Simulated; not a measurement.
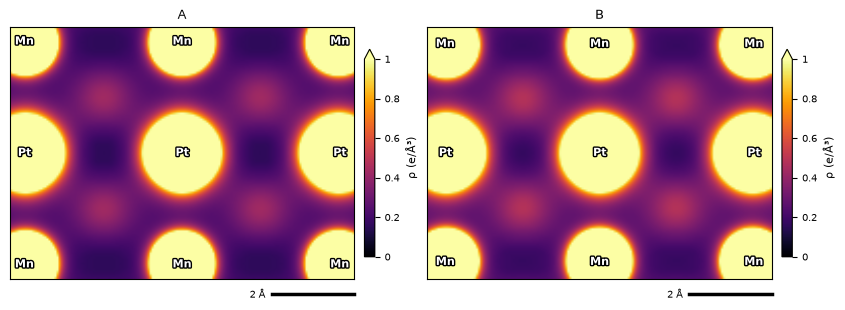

MnPt₃. The valence electron density of two cells that differ in size, on the (101) plane of each (indices in the axes of the calculation cell), at one length scale and on one colour scale: A has 14.0 Å³ an atom and B 13.1.

Computed with DFT r2SCAN, scalar-relativistic, plane waves, PAW.

The density is the valence pseudo-density of a PAW calculation; it isn't the true density close to the nuclei.

The larger cell:

```yaml
crystal:
  lattice:
    - [3.82932, 0.00000, 0.00000]
    - [0.00000, 3.82932, 0.00000]
    - [0.00000, 0.00000, 3.82932]
  atoms:
    - { symbol: Mn, position: [0.00000, 0.00000, 0.00000] }
    - { symbol: Pt, position: [0.00000, 0.50000, 0.50000] }
    - { symbol: Pt, position: [0.50000, 0.00000, 0.50000] }
    - { symbol: Pt, position: [0.50000, 0.50000, 0.00000] }
```

The smaller cell: a = 3.746 Å, b = 3.746 Å, c = 3.746 Å, α = 90.00°, β = 90.00°, γ = 90.00°.

Question: What changes from the larger cell to the smaller?

Answer: From the larger cell to the smaller, Mn–Pt goes from 2.71 to 2.65 Å, and the density at its midpoint from 0.33 to 0.37 e/Å³; the pressure goes from 16 to 41 GPa; the largest moment (Mn) goes from 3.9 to 3.8 μB.

Cost: of two timed runs behind this (r2SCAN single point; inputs of 4 atoms), the shorter took 1.7 min of wall time and the longer 3.1 min, on one thread of Intel Xeon Platinum 8259CL (Skylake/Cascade Lake) or Intel Xeon at 2.5 GHz (Skylake/Cascade Lake). The hosts were shared, and the program was a development build.
